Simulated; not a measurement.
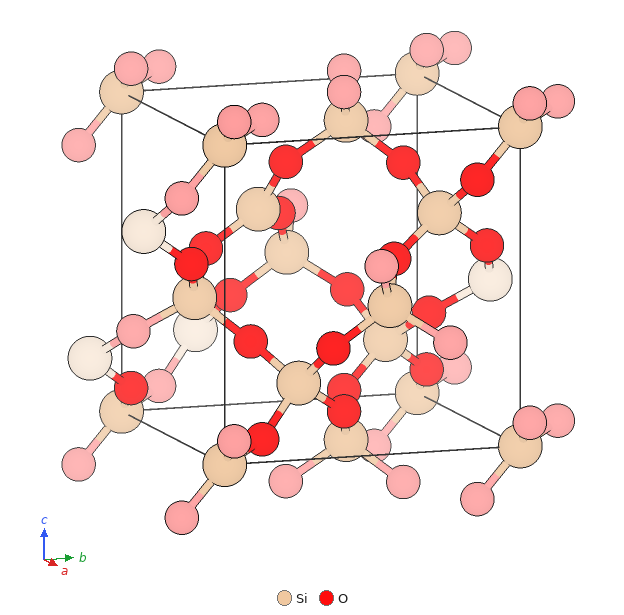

Figure: ball-and-stick view slightly off an axis. The edges of the simulation cell are marked. Atoms just outside the outline that bond to atoms inside are added, in fainter colours.

Cell: a = 7.11 Å, b = 7.11 Å, c = 7.37 Å, α = 90.00°, β = 90.00°, γ = 90.00°.

The composition is Si8O15.

Q: What is O bonded to?

A: Two Si in a bent arrangement at about 1.6 to 1.7 Å.

Q: Is the bonded network molecular, chain-like, layered or three-dimensional?

A: The bonds build a three-dimensional framework.

The cell started as a structure listed in the Materials Project, repeated into a supercell with a point defect put in. The atoms were relaxed in a fixed cell with the program, DFT PBE, scalar-relativistic, plane waves, PAW.

The PBE relaxation behind this (23 atoms in its input) took 47 s on 8 threads of Arm Neoverse V1, with a peak memory of 1.3 GiB. The host was shared, and the program was a development build.
